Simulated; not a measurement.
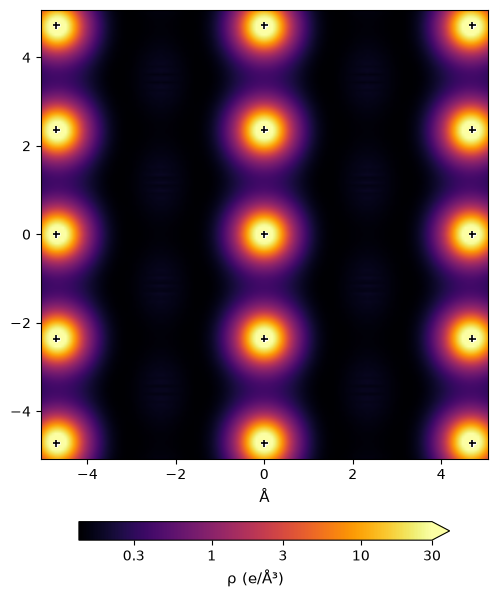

The valence charge density (pseudo) on a plane through atoms (crosses mark nuclei in the plane).

All numbers below come from an electronic-structure code, DFT PBEsol, scalar-relativistic, plane waves, PAW.

Candidates:
A. Zn, a = 4.70 Å, b = 4.70 Å, c = 2.36 Å, α = 90.00°, β = 90.00°, γ = 120.00°. Space group R-3m; a cell that goes back to a database of computed crystals (as listed there, or changed since), not necessarily the ambient phase.
B. Ti (slab), a = 3.21 Å, b = 3.21 Å, c = 20.11 Å, α = 90.00°, β = 90.00°, γ = 90.00°. Not relaxed (largest force 0.6 eV/Å); computed without spin polarisation.

**Which candidate gave the map?**

Candidate A: Zn on the (100) plane of the conventional cell, which holds Zn. Zn–Zn (2.36 Å): ρ is about 0.39 e/Å³ halfway.

Run times: of two timed runs behind this (PBEsol single point), the shorter took 3.1 s of wall time and the longer 9 s, on one thread of AMD EPYC 9R14 (Zen 4) or AMD EPYC 9R45 (Zen 5). The hosts were shared with other jobs. The program was a development build.
